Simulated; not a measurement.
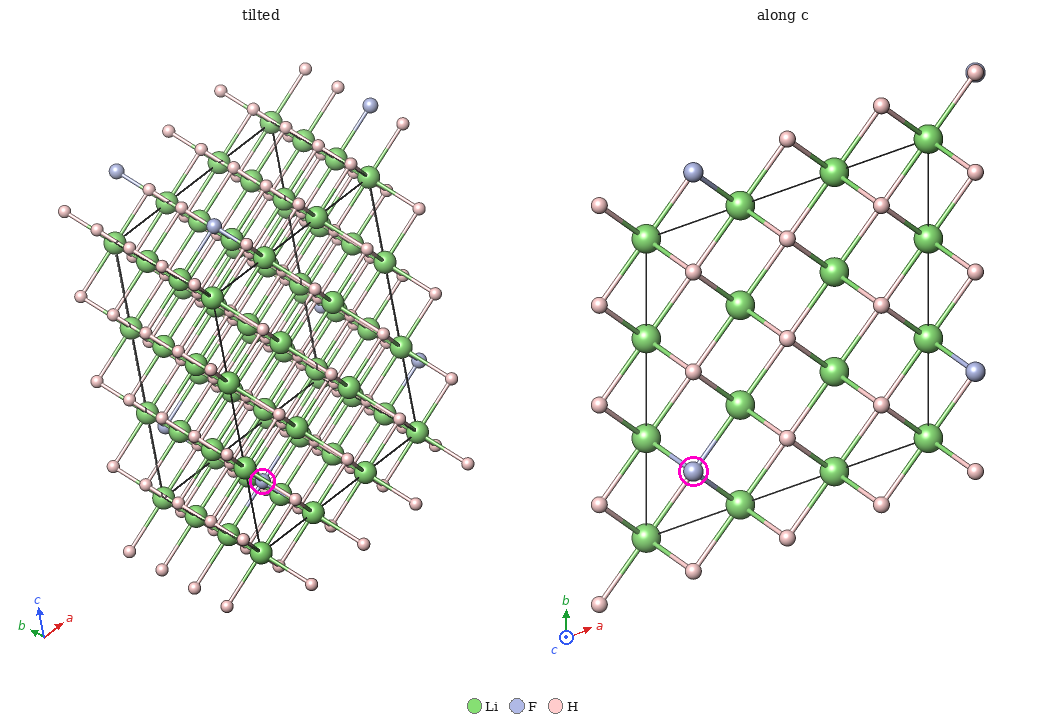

Drawn in the ball-and-stick manner and seen slightly off an axis and along the c axis. The wireframe shows the simulation cell. The first bonded neighbours in the surrounding cells are also shown.

Cell constants: a = 8.52 Å, b = 8.52 Å, c = 8.52 Å, α = 60.00°, β = 60.00°, γ = 60.00°.

Contacts drawn as bonds: F–Li up to 2.41 Å, H–Li up to 2.17 Å (cut-off distances).

The composition is Li₂₇H₂₆F.

Question: To which lattice type does it belong?

Answer: Face-centred cubic.

Question: What element is marked by the ring, and how is it coordinated?

Answer: It is the only fluorine atom in the cell, bonded to six Li in an octahedral arrangement at about 2.0 Å.

Question: What is the coordination of H?

Answer: Six Li in an octahedral arrangement at about 2.0 Å.

Question: Describe the connectivity.

Answer: The bonds build a three-dimensional framework.

Question: State the coordination numbers.

Answer: The sticks give these coordination numbers: Li 6.

It goes back to a structure listed in the Materials Project, repeated into a supercell with a point defect put in. The atoms were relaxed in a fixed cell with the program, DFT, PBE, plane-wave PAW, scalar-relativistic.

Cost: the run behind this (54 atoms in its input) took 63 s (wall time) on one thread of Arm Neoverse N1. Command: `dft run input.yaml --threads 1 --pin off --max-ram 2560MiB --backend cpu --events-out ev --progress --plain --runs-dir out`. The host was shared with other jobs. The program was a development build.
